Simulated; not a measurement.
# W4HS8F: geometry relaxation (part 1 of 3)

- system: W4HS8F (slab, 14 atoms in the cell)
- method: DFT PBE+D3(BJ), scalar-relativistic, plane waves, PAW, no spin polarisation

The structure derives from an entry of the Crystallography Open Database. The input holds or restrains some coordinates. It belongs to a series of runs on one base structure; here: 1 HF a cell, tilted, over a bridge S-S site.

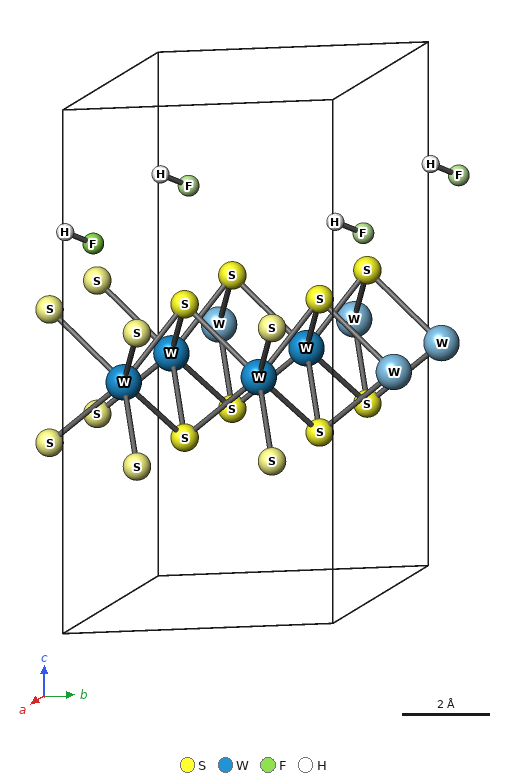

Fig. 1: The input geometry (ball-and-stick view of the cell of the calculation, with the vacuum cut short, seen slightly off an axis; neighbours outside the cell are drawn fainter). An atom can appear more than once, as a periodic image.

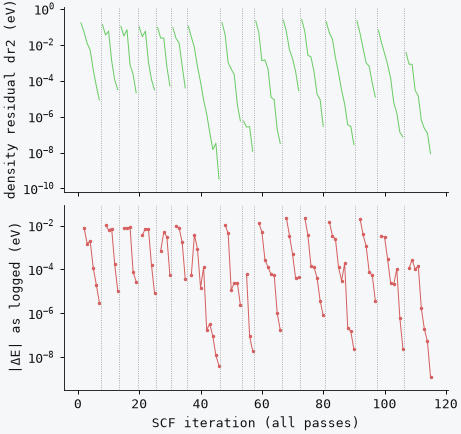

Fig. 2: Convergence of the self-consistent field: density residual dr2 and size of the energy change against the SCF iteration. The dotted lines part the SCF passes of the relaxation: geometry steps, rejected trials and re-solves on a re-selected basis. The 16 passes take 4 to 11 iterations each, 115 in all.

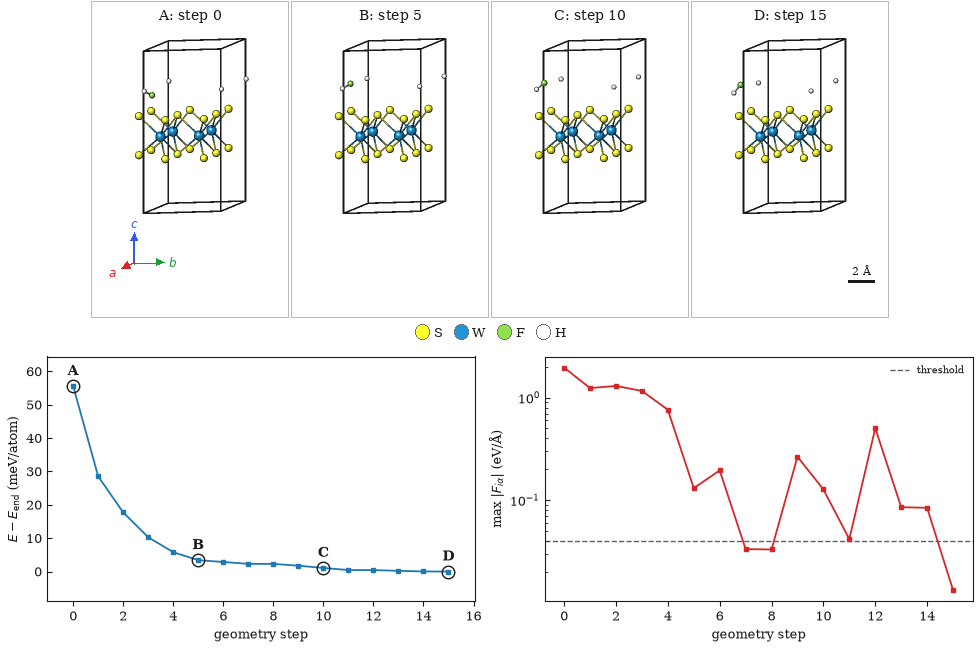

Fig. 3: Frames of the restrained relaxation (ball-and-stick view of the cell of the calculation, with the vacuum cut short, with bonded neighbours outside it, seen slightly off an axis) above the curves, on which the letters mark them (the first geometry is step 0 here and step 1 in the log).

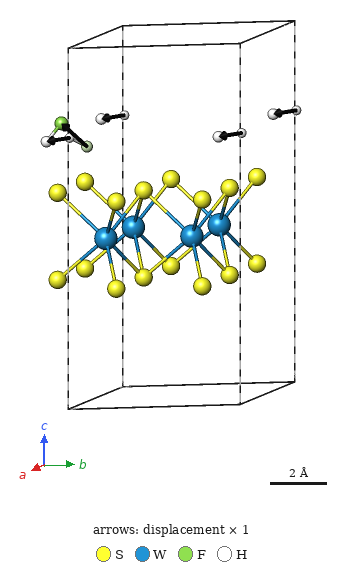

Fig. 4: Start (faint) and end (solid) with the displacements as black arrows, at true length (ball-and-stick view of the cell of the calculation, with the vacuum cut short, with bonded neighbours outside it, seen slightly off an axis). F13 moves most: 1.56 Å. By element the largest moves are F 1.56 Å, H 1.11 Å, S 0.01 Å. W stays in place. The lattice vectors keep their values. Among the contacts that change: F13–H14 0.930 → 0.940 Å. After 15 geometry steps the energy has fallen by 55.6 meV per atom. The largest force component left free by the constraints goes from 2 to 0.013 eV/Å. (Atoms are counted from 1 in the order of the input.)

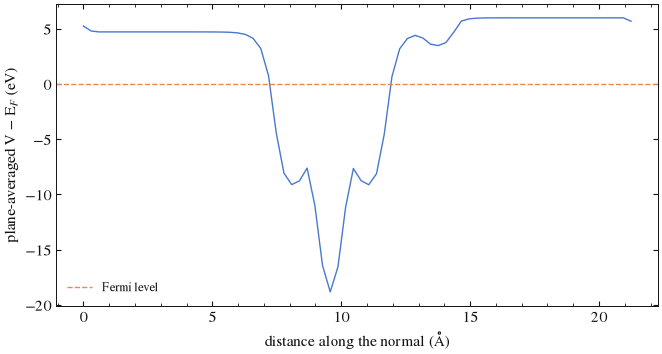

Fig. 5: Plane average of the electrostatic potential energy of an electron across the cell, from the Fermi level. The vacuum level lies 5.99 eV above the Fermi level on the upper side and 4.72 eV on the lower.

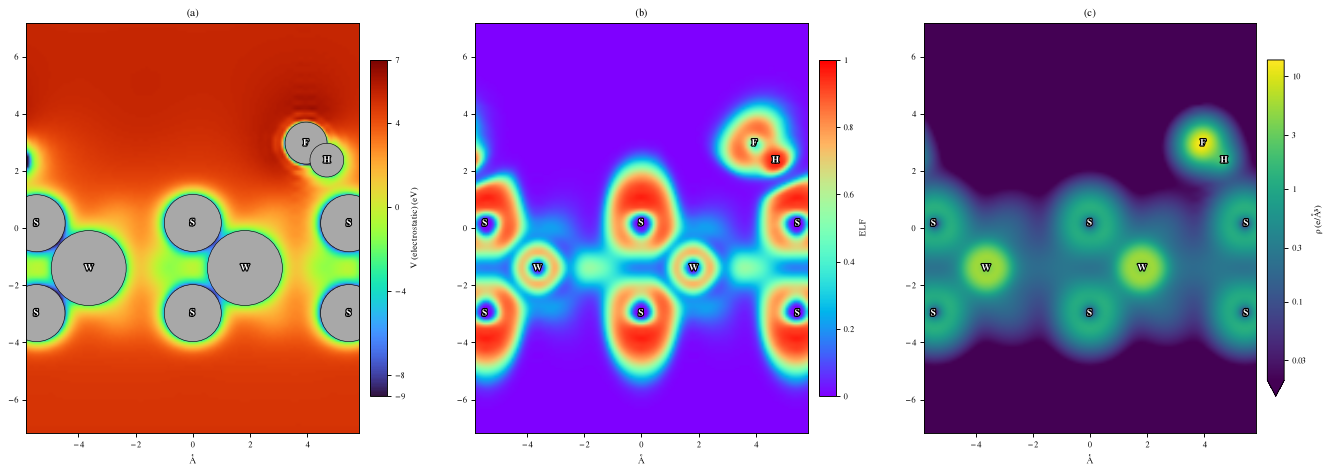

Fig. 6: (a) electrostatic potential energy of an electron; (b) electron localisation function; (c) valence charge density (pseudo) on the (110) plane of the calculation cell, a cut from vacuum to vacuum. Grey discs, where drawn, cover atomic cores. F–H (0.94 Å): ρ at the midpoint is about 4.5 e/Å³; the ELF climbs to about 0.95 towards the hydrogen, as it does in any bond to H; a covalent bond by its length. W–S (2.41 Å): ρ is about 0.63 e/Å³ halfway; the ELF is about 0.50 at the midpoint. The density dies away to nearly zero in the vacuum. The strong features right at W lie inside the PAW spheres (semicore, d or f shells) and say nothing about bonding. In a PAW calculation such maps are meaningful between the atoms, not at the nuclei.

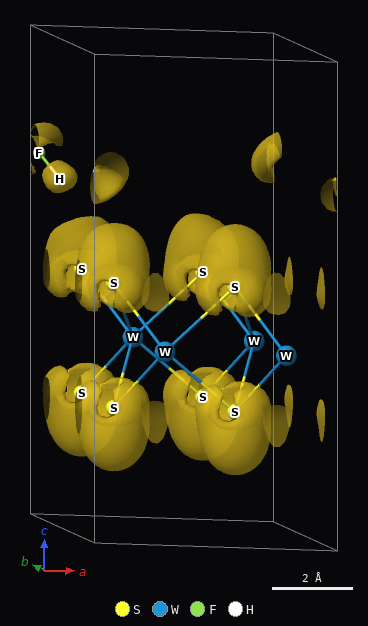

Fig. 7: Isosurface of the electron localisation function at 0.8 (yellow), seen slightly off an axis. Core shells and regions of very low density are left out. Sticks mark near contacts. Profiles from the grid: F–H (0.94 Å): the ELF climbs to about 0.95 towards the hydrogen (a covalent bond by its length). W–S (2.41 Å): the ELF is about 0.50 at the midpoint.

These pictures come from the run below.

**Input file**
```yaml
crystal:
  lattice:
    - [6.3144062713, 0.0, 0.0]
    - [-3.1572031357, 5.4684362408, 0.0]
    - [0.0, 0.0, 21.5392666268]
  atoms:
    - { symbol: S, position: [0.6666666667, 0.3333333333, 0.3714146883] }
    - { symbol: S, position: [0.6666666667, 0.8333333333, 0.3714146883] }
    - { symbol: S, position: [0.1666666667, 0.3333333333, 0.3714146883] }
    - { symbol: S, position: [0.1666666667, 0.8333333333, 0.3714146883] }
    - { symbol: W, position: [0.3333333333, 0.1666666667, 0.4446315176] }
    - { symbol: W, position: [0.3333333333, 0.6666666667, 0.4446315176] }
    - { symbol: W, position: [0.8333333333, 0.1666666667, 0.4446315176] }
    - { symbol: W, position: [0.8333333333, 0.6666666667, 0.4446315176] }
    - { symbol: S, position: [0.6666666667, 0.3333333333, 0.5178476048] }
    - { symbol: S, position: [0.6666666667, 0.8333333333, 0.5178476048] }
    - { symbol: S, position: [0.1666666667, 0.3333333333, 0.5178476048] }
    - { symbol: S, position: [0.1666666667, 0.8333333333, 0.5178476048] }
    - { symbol: F, position: [0.9166666667, 0.0833333333, 0.6032729831] }
    - { symbol: H, position: [0.9943056276, 0.006904333, 0.6215651565] }
basis:
  ecutwfc: 420
kpoints:
  mp_grid: { grid: [3, 3, 1] }
hamiltonian:
  xc: pbe
  dispersion: d3bj
scf:
  occupations: { method: gaussian, width: 0.05 }
output:
  forces: true
  eigenvalues: true
  write_density: true
  write_potential: true
  elf: true
  volumetric_format: npy
relax:
  adjacent_minimum: "off"
  f_tol: 0.04
  max_steps: 100
  constraints: [{ sites: [0, 1, 2, 3] }]
efield:
  axis: 3
  dipole_correction: true
  ramp_width: 0.04
```

Command:
```bash
dft run input.yaml --threads 2 --pin off --max-ram 6144MiB --backend cpu --events-out ev --progress --plain --runs-dir out
```

**What the program printed**
```
Engine: dft, x86_64-unknown-linux-gnu
Pseudopotentials: kind: paw
Pseudopotential: S, paw, valence charge 6, recommended cutoff 420 eV (normal), S.paw
Pseudopotential: W, paw, valence charge 14, recommended cutoff 420 eV (normal), W.paw
Pseudopotential: F, paw, valence charge 7, recommended cutoff 420 eV (normal), F.paw
Pseudopotential: H, paw, valence charge 1, recommended cutoff 420 eV (normal), H.paw
Functional definition: PBE
  parameter kappa = 0.804
  parameter beta = 0.06672455060314922
  exchange = pbe_x(kappa = kappa, mu = beta*pi^2/3)
  correlation = pbe_c(beta = beta)
Crystal: 14 atoms, lattice volume = 743.749 Å³
Basis set: ecut = 420 eV, 14615 PW (Γ), exchange–correlation on 90×90×288 points (8 copies of the dense FFT grid, shifted against one another)
Bands: 70, of which v1, the nominal top of the filled ones, is band 56 counted from 1 (55 counted from 0)
Symmetry: 1 space group operations
Space group: P1 (ITA 1), of the structure as read, at distance tolerance 9.1e-5 Å
k-points: 5 of 9 (time reversal used)
Non-local potential: S, projectors of the file, l = 0: 2, l = 1: 2, l = 2: 2
Non-local potential: W, projectors of the file, l = 0: 3, l = 1: 2, l = 2: 2, l = 3: 1
Non-local potential: F, projectors of the file, l = 0: 2, l = 1: 2, l = 2: 1
Non-local potential: H, projectors of the file, l = 0: 2, l = 1: 1
PAW form: soft (Blöchl's): semilocal exchange-correlation on the pseudo side does not see the compensation charge
PAW one-centre angular grid: S, 110 points (default); XC on 64 Gauss nodes
PAW one-centre angular grid: W, 590 points (default); XC on 64 Gauss nodes
PAW one-centre angular grid: F, 110 points (default); XC on 64 Gauss nodes
PAW one-centre angular grid: H, 110 points (default); XC on 64 Gauss nodes
Initial density: superposition of atomic densities (neutral atoms: chi_scale 0, normalization atom), corrected by the library's trained network
Initial wavefunctions: pseudopotential atomic-orbital guess
Functional: x = pbe(κ = 0.804, μ = 0.2195149727645171), c = pbe(β = 0.06672455060314922)
SCF iter   1: F=—  HF=-49593.016176 eV  |F-HF|=—  |Δ(HF+E_count)|=         —  Δρ=3.42e-3  dr2=1.67e-1  ethr=1.77e-3  p=0.109 e·Å  D=2.66e-2 V/Å  ΔV_dip=-0.57 eV  dr2_dipole=3.75e-3  V_vac-E_F(+/−)=4.46/5.03 eV  ⟨swp⟩=7.8  Hψ=1618  notcnv=0
efield: sawtooth ramp at fractional position 0.9765 (placed from the atoms, in the widest stretch of the axis that holds none; the zero of the levels goes with the place), width 0.0400; the density the first Hamiltonian is built on has a dipole p = 0.109 e·Å; the dipole correction subtracts the counter field D = 2.66e-2 V/Å, which shifts the + side's vacuum level by -0.57 eV against the − side's; the planar-averaged density in the ramp window peaks in size at 4.0e-5 e/Å³
preconditioner: auto → Resta (q_TF=auto, 1.990 Å⁻¹)  ε∞=3.0  [insulator: Δε(μ)=1.915 eV  Ē_g=8.576 eV  σ=0.050 eV  W_gap=1.00  n_scr=78 (ndim 8)  ℏωp=12.0 eV  f_vac=0.666  D(μ)=0.00/eV (n_scr^D=0)  ε∞_Penn≈3.0  vacuum switching on, ρ_ref=5.3e-3 e/Å³]
SCF iter   2: F=—  HF=-49593.008096 eV  |F-HF|=—  |Δ(HF+E_count)|=   8.08e-3  Δρ=2.13e-3  dr2=5.12e-2  ethr=1.49e-4  p=0.152 e·Å  D=3.71e-2 V/Å  ΔV_dip=-0.80 eV  dr2_dipole=3.34e-4  V_vac-E_F(+/−)=3.99/4.79 eV  ⟨swp⟩=3.0  Hψ=620  notcnv=0  defer=35
SCF iter   3: F=—  HF=-49593.006575 eV  |F-HF|=—  |Δ(HF+E_count)|=   1.52e-3  Δρ=1.09e-3  dr2=1.23e-2  ethr=4.57e-5  p=0.164 e·Å  D=3.99e-2 V/Å  ΔV_dip=-0.86 eV  dr2_dipole=5.99e-4  V_vac-E_F(+/−)=3.96/4.82 eV  ⟨swp⟩=2.0  Hψ=505  notcnv=0  defer=35
SCF iter   4: F=—  HF=-49593.008539 eV  |F-HF|=—  |Δ(HF+E_count)|=   1.96e-3  Δρ=5.65e-4  dr2=5.01e-3  ethr=1.10e-5  p=0.185 e·Å  D=4.51e-2 V/Å  ΔV_dip=-0.97 eV  dr2_dipole=2.58e-5  V_vac-E_F(+/−)=3.80/4.78 eV  ⟨swp⟩=2.0  Hψ=485  notcnv=0  defer=35
SCF iter   5: F=—  HF=-49593.008422 eV  |F-HF|=—  |Δ(HF+E_count)|=   1.18e-4  Δρ=1.71e-4  dr2=4.00e-4  ethr=4.47e-6  p=0.192 e·Å  D=4.66e-2 V/Å  ΔV_dip=-1.00 eV  dr2_dipole=3.52e-5  V_vac-E_F(+/−)=3.73/4.73 eV  ⟨swp⟩=2.0  Hψ=514  notcnv=0  defer=35
SCF iter   6: F=—  HF=-49593.008401 eV  |F-HF|=—  |Δ(HF+E_count)|=   2.02e-5  Δρ=6.60e-5  dr2=5.20e-5  ethr=3.57e-7  p=0.196 e·Å  D=4.76e-2 V/Å  ΔV_dip=-1.03 eV  dr2_dipole=1.47e-10  V_vac-E_F(+/−)=3.70/4.72 eV  ⟨swp⟩=2.0  Hψ=504  notcnv=0  defer=35
SCF iter   7: F=-49593.008394 eV  HF=-49593.008398 eV  |F-HF|=4.14e-6  |Δ(HF+E_count)|=   3.10e-6  Δρ=2.55e-5  dr2=8.41e-6  ethr=3.57e-8  p=0.197 e·Å  D=4.78e-2 V/Å  ΔV_dip=-1.03 eV  dr2_dipole=9.23e-7  V_vac-E_F(+/−)=3.69/4.72 eV  ⟨swp⟩=26.0  Hψ=4149  notcnv=0
SCF 1 converged in 7 iterations: F = -49593.008394 eV  dr2 = 8.41e-6
  Residual-converged pass: ⟨swp⟩=1.0  Hψ=370  notcnv=0  max |occ|·‖R‖ = 7.0e-9 eV (tolerance 1.0e-8 eV)  dr2=8.41e-6  dr2_onsite=1.11e-7  max |Δocc| = 1.1e-170
  greatest PAW one-centre occupation: 1.000 electrons in one spin orbital (limit 2), on the W atom at site 6 (counted from 0), in its partial waves of l = 0
relax step   1: F+E_penalty+E_count = -49593.00839415 eV  Δ(F+E_penalty+E_count) = +0.000e0 eV  max|allowed force component| = 1.965e0 eV/Å  Δτ_max = 0.0000 Å  (7 SCF iters, dr2 threshold 4.00e-5 eV, accepted)
Initial density: handed on by an earlier stage of this run
Initial wavefunctions: those handed on with the density
iter 1 solved again at ethr=1.20e-4 eV; its pass at ethr=3.10e-3 eV (dr2=1.34e-1 eV) is discarded
SCF iter   1: F=—  HF=-49593.398351 eV  |F-HF|=—  |Δ(HF+E_count)|=         —  Δρ=8.67e-3  dr2=1.34e-1  ethr=1.20e-4  p=0.197 e·Å  D=4.78e-2 V/Å  ΔV_dip=-1.03 eV  dr2_dipole=4.72e-3  V_vac-E_F(+/−)=3.73/4.76 eV  ⟨swp⟩=1.4  Hψ=1361  notcnv=0  defer=34
efield: sawtooth ramp at fractional position 0.9765 (handed on by an earlier solve), width 0.0400; the density the first Hamiltonian is built on has a dipole p = 0.197 e·Å; the dipole correction subtracts the counter field D = 4.78e-2 V/Å, which shifts the + side's vacuum level by -1.03 eV against the − side's; the planar-averaged density in the ramp window peaks in size at 1.4e-6 e/Å³
preconditioner: auto → Resta (q_TF=auto, 1.990 Å⁻¹)  ε∞=2.9  [insulator: Δε(μ)=1.894 eV  Ē_g=8.638 eV  σ=0.050 eV  W_gap=1.00  n_scr=78 (ndim 8)  ℏωp=12.0 eV  f_vac=0.665  D(μ)=0.00/eV (n_scr^D=0)  ε∞_Penn≈2.9  vacuum switching on, ρ_ref=5.4e-3 e/Å³]
SCF iter   2: F=—  HF=-49593.388193 eV  |F-HF|=—  |Δ(HF+E_count)|=   1.02e-2  Δρ=4.25e-3  dr2=3.54e-2  ethr=1.20e-4  p=0.150 e·Å  D=3.64e-2 V/Å  ΔV_dip=-0.78 eV  dr2_dipole=5.49e-5  V_vac-E_F(+/−)=3.95/4.73 eV  ⟨swp⟩=2.4  Hψ=554  notcnv=0  defer=34
SCF iter   3: F=—  HF=-49593.394655 eV  |F-HF|=—  |Δ(HF+E_count)|=   6.46e-3  Δρ=1.45e-3  dr2=5.79e-2  ethr=3.16e-5  p=0.139 e·Å  D=3.38e-2 V/Å  ΔV_dip=-0.73 eV  dr2_dipole=6.54e-3  V_vac-E_F(+/−)=4.07/4.79 eV  ⟨swp⟩=2.0  Hψ=610  notcnv=0  defer=35
SCF iter   4: F=—  HF=-49593.387419 eV  |F-HF|=—  |Δ(HF+E_count)|=   7.24e-3  Δρ=3.03e-4  dr2=1.31e-3  ethr=3.16e-5  p=0.115 e·Å  D=2.79e-2 V/Å  ΔV_dip=-0.60 eV  dr2_dipole=8.75e-5  V_vac-E_F(+/−)=4.14/4.74 eV  ⟨swp⟩=2.0  Hψ=497  notcnv=0  defer=35
SCF iter   5: F=—  HF=-49593.387249 eV  |F-HF|=—  |Δ(HF+E_count)|=   1.71e-4  Δρ=1.47e-4  dr2=1.09e-4  ethr=1.17e-6  p=0.116 e·Å  D=2.83e-2 V/Å  ΔV_dip=-0.61 eV  dr2_dipole=6.25e-6  V_vac-E_F(+/−)=4.14/4.75 eV  ⟨swp⟩=2.2  Hψ=537  notcnv=0  defer=35
SCF iter   6: F=-49593.387211 eV  HF=-49593.387238 eV  |F-HF|=2.67e-5  |Δ(HF+E_count)|=   1.07e-5  Δρ=4.09e-5  dr2=3.18e-5  ethr=8.93e-8  p=0.115 e·Å  D=2.80e-2 V/Å  ΔV_dip=-0.60 eV  dr2_dipole=2.06e-6  V_vac-E_F(+/−)=4.14/4.75 eV  ⟨swp⟩=23.8  Hψ=4000  notcnv=0
SCF 2 converged in 6 iterations: F = -49593.387211 eV  dr2 = 3.18e-5
```

A run of the PBE+D3(BJ) relaxation behind this (14 atoms in its input) took 2.8 min of wall time on 2 threads of Intel Xeon Platinum 8488C (Sapphire Rapids), with a peak memory of 1.1 GiB. The host was shared with other jobs. The program was a development build.
